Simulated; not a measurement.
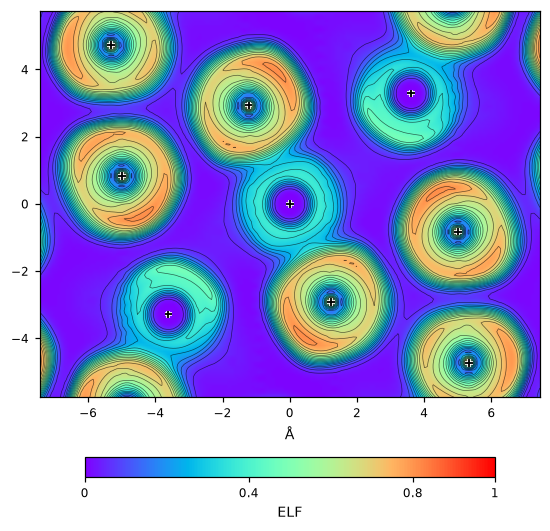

The ELF on a plane through atoms (crosses mark nuclei in the plane).

These are results of DFT PBE+D3(BJ), scalar-relativistic, plane waves, PAW, not measurements.

Candidates:
A. SnI2, a = 14.19 Å, b = 4.42 Å, c = 10.81 Å, α = 89.99°, β = 92.48°, γ = 90.00°. Space group C2/m; a structure from a database of computed crystals, not necessarily the ambient phase.
B. InSe, a = 4.04 Å, b = 4.01 Å, c = 51.20 Å, α = 90.00°, β = 90.00°, γ = 120.25°. 

Q: Which system is this?

A: Candidate A: SnI2 on the (010) plane of the conventional cell, which holds Sn and I. Sn–I (3.17 Å): the ELF is about 0.40 at the midpoint and 0.30 at its lowest between the atoms.

Cost: of two timed runs behind this, the shorter needed 1.8 min of wall time and the longer 2.5 min, on 4 threads of Intel Xeon Platinum 8488C (Sapphire Rapids). Shared hosts; development build.
